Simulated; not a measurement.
## KCrO$_{2}$: single-point calculation

KCrO$_{2}$ (4 atoms in the cell), computed with DFT PBE, scalar-relativistic, plane waves, PAW.

The structure derives from an entry of the Crystallography Open Database. The run did not end well. It belongs to a series of runs on one base structure; here: flat spin spiral, q = 1 H_0.

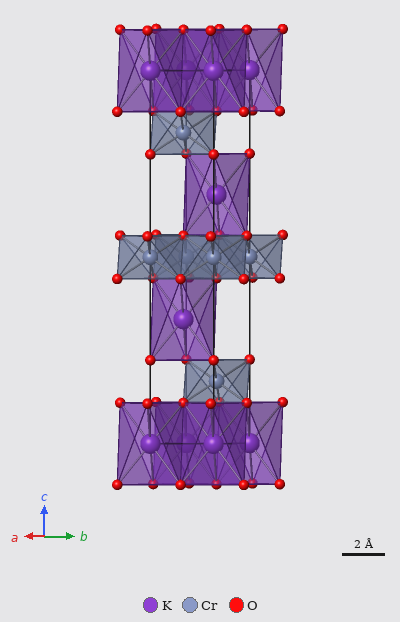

Fig. 1: The input geometry (polyhedral view of the cell 3 times as large as that of the calculation, set on its symmetry axes, seen at an oblique angle; polyhedra are completed across the faces of the cell). An atom can appear more than once, as a periodic image.

**Input**
```yaml
crystal:
  lattice:
    - [1.5221224639, 0.8787978143, 5.9640704712]
    - [-1.5221224639, 0.8787978143, 5.9640704712]
    - [0.0, -1.7575956286, 5.9640704712]
  atoms:
    - { symbol: K, position: [0.0, 0.0, 0.0] }
    - { symbol: Cr, position: [0.5, 0.5, 0.5], spin: 2.69, spin_axis: [1.0, 0.0, 0.0] }
    - { symbol: O, position: [0.2241, 0.2241, 0.2241] }
    - { symbol: O, position: [0.7759, 0.7759, 0.7759] }
basis:
  ecutwfc: 420
  ecutrho_ratio: 4
kpoints:
  mp_grid: { grid: [14, 14, 14] }
hamiltonian:
  xc: pbe
scf:
  occupations: { method: gaussian, width: 0.05 }
output:
  forces: true
  stress: false
  eigenvalues: true
  populations: true
magnetization:
  noncollinear: true
  spin_orbit: false
  spin_spiral: { q: [0.5, -0.18114109, 0.18114109] }
```

Machine: 4 threads of Arm Neoverse V1, 24 GiB of memory available, shared host.

Launch command:
```bash
dft run input.yaml --threads 4 --pin off --max-ram 9216MiB --backend cpu --events-out ev --progress --plain --runs-dir out
```

**Output**
```
basis.fft_grid_basis auto: the FFT boxes are laid along the combinations [[1, 0, -1], [0, 1, -1], [0, 0, 1]] of the cell's own vectors, 3.044, 3.044 and 6.218 Å long. The dense box has 25×25×45 points. Along the cell's own vectors, as sized, it would have 45×45×45, 3.24 times as many. basis.fft_grid_basis: typed keeps the cell's own vectors: state it where this run's energies or levels are differenced outside the engine with another run's, or held beside a run that keeps those vectors.
Engine: dft, aarch64-unknown-linux-gnu
Pseudopotentials: kind: paw
Pseudopotential: K, paw, valence charge 9, recommended cutoff 420 eV (normal), K.paw
Pseudopotential: Cr, paw, valence charge 14, recommended cutoff 420 eV (normal), Cr.paw
Pseudopotential: O, paw, valence charge 6, recommended cutoff 420 eV (normal), O.paw
Functional definition: PBE
  parameter kappa = 0.804
  parameter beta = 0.06672455060314922
  exchange = pbe_x(kappa = kappa, mu = beta*pi^2/3)
  correlation = pbe_c(beta = beta)
Crystal: 4 atoms, lattice volume = 47.867 Å³
Basis set: ecut = 420 eV, 949 PW (Γ), FFT grids on a1−a3, a2−a3, a3, exchange–correlation on 50×50×90 points (8 copies of the dense FFT grid, shifted against one another)
Bands: 44, of which v1, the nominal top of the filled ones, is band 35 counted from 1 (34 counted from 0)
Symmetry: 1 space group operations
k-points: 1376 of 2744
Spin spiral: q = (0.5, -0.18114109, 0.18114109) of the reciprocal vectors; moments are told in the frame that turns with it, a site's in that at the site
Non-local potential: K, projectors of the file, l = 0: 3, l = 1: 2, l = 2: 2
Non-local potential: Cr, projectors of the file, l = 0: 3, l = 1: 2, l = 2: 3, l = 3: 1
Non-local potential: O, projectors of the file, l = 0: 2, l = 1: 2, l = 2: 1
PAW form: soft (Blöchl's): semilocal exchange-correlation on the pseudo side does not see the compensation charge
PAW one-centre angular grid: K, 110 points (default); XC on 64 Gauss nodes
PAW one-centre angular grid: Cr, 590 points (default); XC on 64 Gauss nodes
PAW one-centre angular grid: O, 110 points (default); XC on 64 Gauss nodes
Initial density: superposition of atomic densities (chi_scale 0.1, normalization cell, long waves kept (reshape's long-wave potential 0.20 eV rms))
Starting moments: Σ|m| = 2.69 μB on 1 of 4 sites
Initial wavefunctions: pseudopotential atomic-orbital guess
Functional: x = pbe(κ = 0.804, μ = 0.2195149727645171), c = pbe(β = 0.06672455060314922)
SCF iter   1: F=—  HF=-6054.557277 eV  |F-HF|=—  |Δ(HF+E_count)|=         —  Δρ=1.78e-1  dr2=4.20e1  dr2_m=1.70e0  ethr=3.10e-3  |M|=1.38e0 ∫|m|=1.72e0 μB  |m|>n=0.0e0 m-floor=0.0e0 τ_xc=1.5e-2 mc-row=0.0e0  β_m=0.30  ⟨swp⟩=9.5  Hψ=326830  notcnv=0  defer=93
preconditioner: auto → Kerker (q_TF=auto, 2.590 Å⁻¹)  [metal: Δε(μ)=0.001 eV  Ē_g=12.156 eV  σ=0.050 eV  W_gap=0.01  n_scr=16 (ndim 8)  ℏωp=26.8 eV  f_vac=0.000  D(μ)=3.95/eV (n_scr^D=42)]
spin=Noncollinear: Kerker preconditioning applied to the charge; magnetization (m_x, m_y, m_z) channels mix plain (no charge-response kernel on spin).
SCF iter   2: F=—  HF=-6052.859546 eV  |F-HF|=—  |Δ(HF+E_count)|=    1.70e0  Δρ=7.36e-2  dr2=2.61e0  dr2_m=2.82e-1  ethr=3.10e-3  |M|=2.33e0 ∫|m|=2.88e0 μB  |m|>n=0.0e0 m-floor=0.0e0 τ_xc=9.0e-3 mc-row=0.0e0  β_m=1.00  ⟨swp⟩=3.9  Hψ=139956  notcnv=0  defer=3641
preconditioner: auto → none  [insulator: Δε(μ)=1.009 eV  Ē_g=11.160 eV  σ=0.050 eV  W_gap=1.00  n_scr=16 (ndim 8)  ℏωp=26.8 eV  f_vac=0.000  D(μ)=0.00/eV (n_scr^D=0)  ε∞_Penn≈6.8]
SCF iter   3: F=—  HF=-6052.353878 eV  |F-HF|=—  |Δ(HF+E_count)|=   5.06e-1  Δρ=3.51e-2  dr2=6.17e-1  dr2_m=4.19e-2  ethr=3.10e-3  |M|=2.38e0 ∫|m|=2.94e0 μB  |m|>n=0.0e0 m-floor=0.0e0 τ_xc=8.8e-2 mc-row=0.0e0  β_m=1.00  ⟨swp⟩=3.3  Hψ=134115  notcnv=0  defer=4837
SCF iter   4: F=—  HF=-6052.382433 eV  |F-HF|=—  |Δ(HF+E_count)|=   2.86e-2  Δρ=1.91e-2  dr2=1.35e-1  dr2_m=2.00e-2  ethr=1.76e-3  |M|=2.40e0 ∫|m|=2.97e0 μB  |m|>n=0.0e0 m-floor=0.0e0 τ_xc=8.4e-2 mc-row=0.0e0  β_m=0.30  ⟨swp⟩=2.8  Hψ=105607  notcnv=0  defer=4702
Mixer restart at iter 4: flushing history
spin-set hold released at iteration 4 (site moments contracting): the magnetisation degrees of freedom join the quasi-Newton model from the next iteration; the mixer history was flushed
SCF iter   5: F=—  HF=-6052.427410 eV  |F-HF|=—  |Δ(HF+E_count)|=   4.50e-2  Δρ=1.44e-2  dr2=3.59e-2  dr2_m=1.22e-2  ethr=3.87e-4  |M|=2.41e0 ∫|m|=2.99e0 μB  |m|>n=0.0e0 m-floor=0.0e0 τ_xc=6.2e-2 mc-row=0.0e0  β_m=0.49  ⟨swp⟩=3.4  Hψ=93090  notcnv=0  defer=4745
SCF iter   6: F=—  HF=-6052.513386 eV  |F-HF|=—  |Δ(HF+E_count)|=   8.60e-2  Δρ=1.48e-2  dr2=1.23e-1  dr2_m=2.53e-3  ethr=1.02e-4  |M|=2.40e0 ∫|m|=2.98e0 μB  |m|>n=0.0e0 m-floor=0.0e0 τ_xc=3.5e-2 mc-row=0.0e0  β_m=0.41  ⟨swp⟩=3.7  Hψ=137881  notcnv=0  defer=4273
SCF iter   7: F=—  HF=-6052.503822 eV  |F-HF|=—  |Δ(HF+E_count)|=   9.56e-3  Δρ=4.61e-3  dr2=7.54e-3  dr2_m=5.55e-4  ethr=1.02e-4  |M|=2.41e0 ∫|m|=3.00e0 μB  |m|>n=0.0e0 m-floor=0.0e0 τ_xc=2.9e-2 mc-row=0.0e0  β_m=0.39  ⟨swp⟩=3.4  Hψ=146214  notcnv=0  defer=4238
SCF iter   8: F=—  HF=-6052.504794 eV  |F-HF|=—  |Δ(HF+E_count)|=   9.72e-4  Δρ=8.42e-4  dr2=1.69e-4  dr2_m=1.10e-4  ethr=2.15e-5  |M|=2.41e0 ∫|m|=3.00e0 μB  |m|>n=0.0e0 m-floor=0.0e0 τ_xc=2.7e-2 mc-row=0.0e0  β_m=0.45  ⟨swp⟩=2.7  Hψ=101056  notcnv=0  defer=3714
SCF iter   9: F=—  HF=-6052.505088 eV  |F-HF|=—  |Δ(HF+E_count)|=   2.94e-4  Δρ=2.75e-4  dr2=2.50e-5  dr2_m=1.32e-5  ethr=4.82e-7  |M|=2.41e0 ∫|m|=3.00e0 μB  |m|>n=0.0e0 m-floor=0.0e0 τ_xc=2.7e-2 mc-row=0.0e0  β_m=0.64  ⟨swp⟩=2.0  Hψ=104282  notcnv=0  defer=3707
SCF iter  10: F=—  HF=-6052.505112 eV  |F-HF|=—  |Δ(HF+E_count)|=   2.36e-5  Δρ=3.92e-5  dr2=6.00e-7  dr2_m=2.64e-7  ethr=7.14e-8  |M|=2.41e0 ∫|m|=3.00e0 μB  |m|>n=0.0e0 m-floor=0.0e0 τ_xc=2.8e-2 mc-row=0.0e0  β_m=0.75  ⟨swp⟩=2.1  Hψ=97172  notcnv=0  defer=3707
```

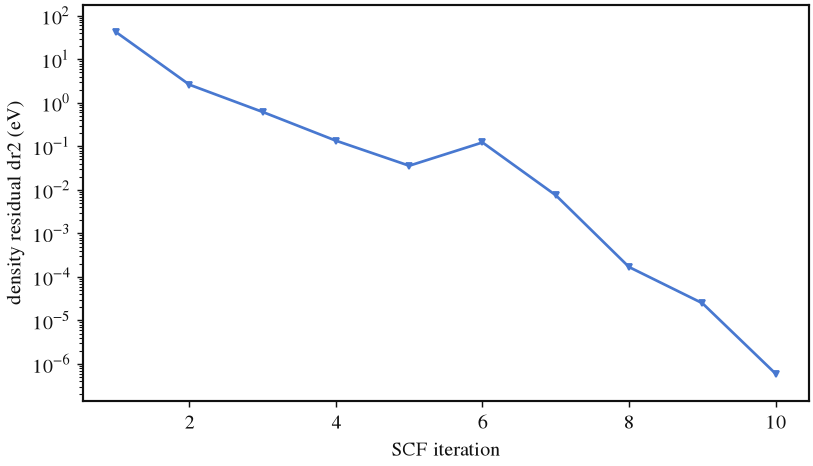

Fig. 2: Convergence of the self-consistent field: density residual dr2 against the SCF iteration. The run ended after 10 iterations.

**What the run reported**

| quantity | value |
| --- | --- |
| outcome | stopped at the time limit |
| space group (tolerance 0.01 Å) | R-3m (166) |
| wall time | 5.7 min (CPU time 23 min) |
| peak memory | 4.2 GiB |

The run was cut off by its time limit, so the output is incomplete.
